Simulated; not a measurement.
## Run report: MgO, single-point calculation

The run: single-point calculation of MgO (Fm-3m, 2 atoms in the cell). Method and program: DFT PBE+D3(BJ), scalar-relativistic, plane waves, PAW, no spin polarisation.

The structure derives from an entry of the Crystallography Open Database.

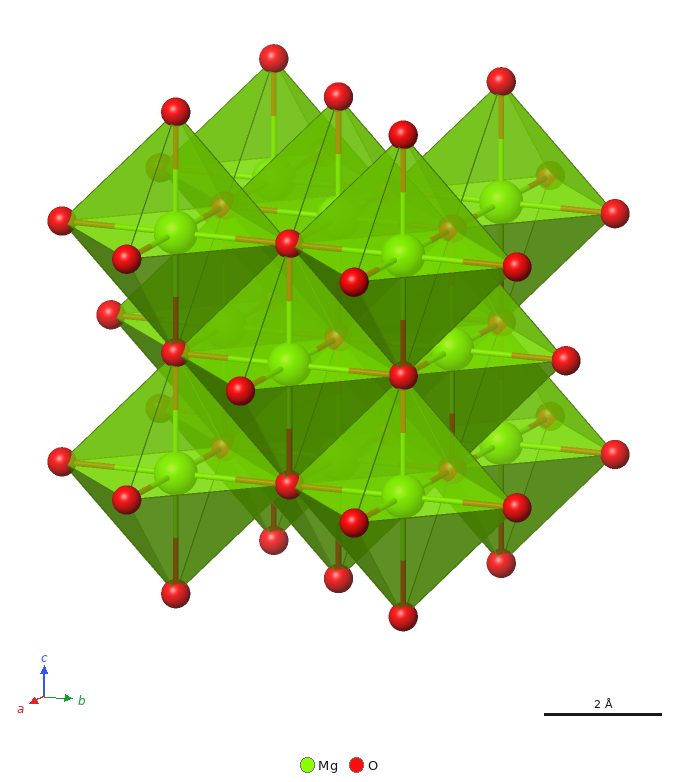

The structure as given in the input (polyhedral view of the cell 4 times as large as that of the calculation, set on its symmetry axes, seen slightly off an axis; polyhedra are completed across the faces of the cell).

## Key numbers

| quantity | value |
| --- | --- |
| outcome | converged |
| space group (tolerance 0.01 Å) | Fm-3m (225) |
| electrons treated | 16 |
| free energy | −2494.6997 eV |
| Fermi energy | 9.813 eV |
| gap on the k-point mesh | 4.35 eV |
| pressure | −6.44 GPa |
| largest force (length of the vector) | under 0.001 eV/Å |
| hardware | 4 threads of Arm Neoverse V2, 24 GiB of memory available, shared host |
| wall time | 0.74 s (CPU time 1.1 s) |
| peak memory | 0.25 GiB |

The cell is under a tension of 6.4 GPa at this level, so it is not at its volume of zero pressure.

## Input file
```yaml
crystal:
  lattice:
    - [0.0, 2.13515, 2.13515]
    - [2.13515, 0.0, 2.13515]
    - [2.13515, 2.13515, 0.0]
  atoms:
    - { symbol: Mg, position: [0.0, 0.0, 0.0] }
    - { symbol: O, position: [0.5, 0.5, 0.5] }
basis:
  ecutwfc: 420
kpoints:
  mp_grid: { grid: [8, 8, 8] }
hamiltonian:
  xc: pbe
  dispersion: d3bj
scf:
  occupations: { method: gaussian, width: 0.1 }
output:
  forces: true
  stress: true
  eigenvalues: true
```

Run as:
```bash
dft run input.yaml --threads 4 --pin off --max-ram 10240MiB --backend cpu --events-out ev --progress --plain --runs-dir out
```

## Log
```
Engine: dft, aarch64-unknown-linux-gnu
Pseudopotentials: kind: paw
Pseudopotential: Mg, paw, valence charge 10, recommended cutoff 420 eV (normal), Mg.paw
Pseudopotential: O, paw, valence charge 6, recommended cutoff 420 eV (normal), O.paw
Functional definition: PBE
  parameter kappa = 0.804
  parameter beta = 0.06672455060314922
  exchange = pbe_x(kappa = kappa, mu = beta*pi^2/3)
  correlation = pbe_c(beta = beta)
Crystal: 2 atoms, lattice volume = 19.468 Å³
Basis set: ecut = 420 eV, 339 PW (Γ), exchange–correlation on 48×48×48 points (8 copies of the dense FFT grid, shifted against one another)
Bands: 12, of which v1, the nominal top of the filled ones, is band 8 counted from 1 (7 counted from 0)
Symmetry: 48 space group operations
Space group: Fm-3m (ITA 225), of the structure as read, at distance tolerance 2.7e-5 Å
k-points: 29 of 512
Non-local potential: Mg, projectors of the file, l = 0: 3, l = 1: 2, l = 2: 1
Non-local potential: O, projectors of the file, l = 0: 2, l = 1: 2, l = 2: 1
PAW form: soft (Blöchl's): semilocal exchange-correlation on the pseudo side does not see the compensation charge
PAW one-centre angular grid: Mg, 110 points (default); XC on 64 Gauss nodes
PAW one-centre angular grid: O, 110 points (default); XC on 64 Gauss nodes
Initial density: superposition of atomic densities (neutral atoms: chi_scale 0, normalization atom), corrected by the library's trained network
Initial wavefunctions: pseudopotential atomic-orbital guess
Functional: x = pbe(κ = 0.804, μ = 0.2195149727645171), c = pbe(β = 0.06672455060314922)
SCF iter   1: F=—  HF=-2494.699411 eV  |F-HF|=—  |Δ(HF+E_count)|=         —  Δρ=7.14e-4  dr2=4.74e-5  ethr=1.77e-3  ⟨swp⟩=5.0  Hψ=1951  notcnv=0
preconditioner: auto → none  [insulator: Δε(μ)=4.354 eV  Ē_g=18.074 eV  σ=0.100 eV  W_gap=1.00  n_scr=8 (ndim 8)  ℏωp=23.8 eV  f_vac=0.000  D(μ)=0.00/eV (n_scr^D=0)  ε∞_Penn≈2.7]
SCF iter   2: F=—  HF=-2494.699704 eV  |F-HF|=—  |Δ(HF+E_count)|=   2.92e-4  Δρ=3.26e-4  dr2=6.46e-6  ethr=2.96e-7  ⟨swp⟩=2.8  Hψ=869  notcnv=0
SCF iter   3: F=—  HF=-2494.699728 eV  |F-HF|=—  |Δ(HF+E_count)|=   2.44e-5  Δρ=1.71e-4  dr2=1.17e-6  ethr=4.04e-8  ⟨swp⟩=2.2  Hψ=433  notcnv=0
iter 4 did not close the SCF: its close was put off for the readings that it lacked (scf_convergence_deferred on its scf_iter line)
SCF iter   4: F=-2494.699744 eV  HF=-2494.699744 eV  |F-HF|=4.68e-8  |Δ(HF+E_count)|=   1.55e-5  Δρ=2.83e-5  dr2=9.64e-8  ethr=7.31e-9  ⟨swp⟩=2.0  Hψ=464  notcnv=0
iter 5 did not close the SCF: its close was put off for the readings that it lacked (scf_convergence_deferred on its scf_iter line)
SCF iter   5: F=-2494.699744 eV  HF=-2494.699744 eV  |F-HF|=1.02e-8  |Δ(HF+E_count)|=   1.04e-8  Δρ=9.27e-6  dr2=1.18e-8  ethr=6.02e-10  ⟨swp⟩=2.0  Hψ=402  notcnv=0
SCF iter   6: F=-2494.699744 eV  HF=-2494.699744 eV  |F-HF|=2.55e-9  |Δ(HF+E_count)|=   2.60e-9  Δρ=4.42e-6  dr2=2.94e-9  ethr=7.39e-11  ⟨swp⟩=2.0  Hψ=1044  notcnv=0
SCF 1 converged in 6 iterations: F = -2494.699744 eV  dr2 = 2.94e-9
  greatest PAW one-centre occupation: 1.000 electrons in one spin orbital (limit 2), on the Mg atom at site 0 (counted from 0), in its partial waves of l = 0
SCF converged after 6 iterations
Free energy (F): -2494.699744 eV
Harris-Foulkes:  -2494.699744 eV  (|F-HF|=2.55e-9)
Internal energy: -2494.699744 eV  (E = F + TS)
E sigma→0 (E₀):  -2494.699744 eV
Fermi energy:    9.812629 eV
--- Per-component energies (eV) ---
  E_band       = -301.025385
  E_kinetic    = 254.679804
  E_local      = -1628.254959  (includes V_loc(G=0)·N_el)
  E_nonlocal   = 142.733818
  E_hartree    = 563.567527
  E_xc         = -104.918745
  E_vxc        = -134.424006  (∫ρ·V_xc dr)
  E_paw        = -450.165205  (= ΣΔE_a)
  E_vpaw       = -62.896468  (= ΣTr[D̂ρ^β])
  E_aug_tail   = 0.002455  (compensation charges beyond the density's cutoff)
  E_ewald      = -1271.782415
  E_disp       = -0.562022  (pairwise vdW)
  E_smearing   = -0.000000  (= −TS)
  E_closure    = 0.000000  (closes the sum)
  Σ components = -2494.699744   (vs F -2494.699744, Δ=0.00e0)
--- Forces (eV/Å), atoms counted from 1 ---
  atom   1  Mg    -0.00000000    -0.00000000    -0.00000000
  atom   2  O      0.00000000    -0.00000000     0.00000000
  max |Σ_I F_I| component: 2.16e-29 eV/Å
--- Stress (GPa, compression-positive) ---
       -6.435555      -0.000000      -0.000000
        0.000000      -6.435555      -0.000000
        0.000000       0.000000      -6.435555
  P = ⅓ Tr σ = -6.4356 GPa (-64.356 kbar)
--- Band table (eV; the first three rows and the last of 29) ---
  k-point 0: bands = ["-64.8099", "-31.5356", "-31.5356", "-31.5356", "-9.4139", "7.6351", "7.6351", "7.6351", "11.9877", "23.2180", "23.2180", "23.2180"]
  k-point 1: bands = ["-64.8088", "-31.5464", "-31.5367", "-31.5367", "-9.2578", "6.6970", "7.5383", "7.5383", "12.9051", "21.5467", "23.5506", "23.5506"]
  k-point 2: bands = ["-64.8064", "-31.5722", "-31.5394", "-31.5394", "-8.8546", "5.0583", "7.3181", "7.3181", "14.3677", "19.9580", "23.9677", "23.9677"]
  k-point 28: bands = ["-64.8005", "-31.5788", "-31.5788", "-31.5617", "-7.9353", "4.8276", "4.8276", "5.9427", "19.0155", "19.0155", "19.3236", "22.6363"]
```
